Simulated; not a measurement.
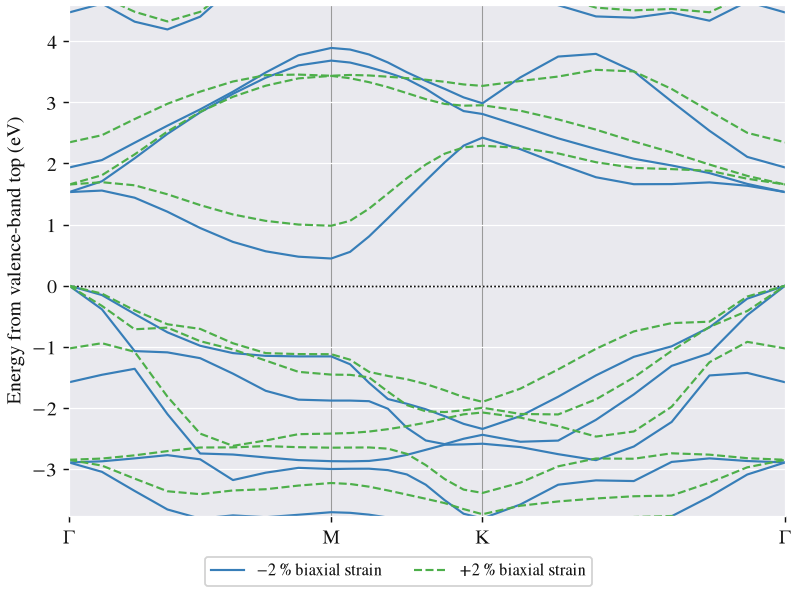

Band structures of HfSeS (slab), 3 atoms in the cell, in two conditions, on a common k axis. Each is counted from its own valence-band top. Level of theory: DFT PBE+D3(BJ), scalar-relativistic, plane waves, PAW, no spin polarisation.

Question: What does the change do to the gap?

Answer: With −2 % biaxial strain the gap along the path is 0.45 eV, indirect; with +2 % biaxial strain the gap along the path is 0.98 eV, indirect. The change is 0.54 eV from the first to the second.

The top valence band spans 2.3 eV in the first set and 1.9 eV in the second.

Spin-orbit coupling is left out, which matters for Hf.

Of two timed runs behind this (PBE+D3(BJ) relaxation; inputs of 3 atoms), the shorter needed 39 s of wall time and the longer 42 s, on one thread (processor not recorded). The program was a development build.
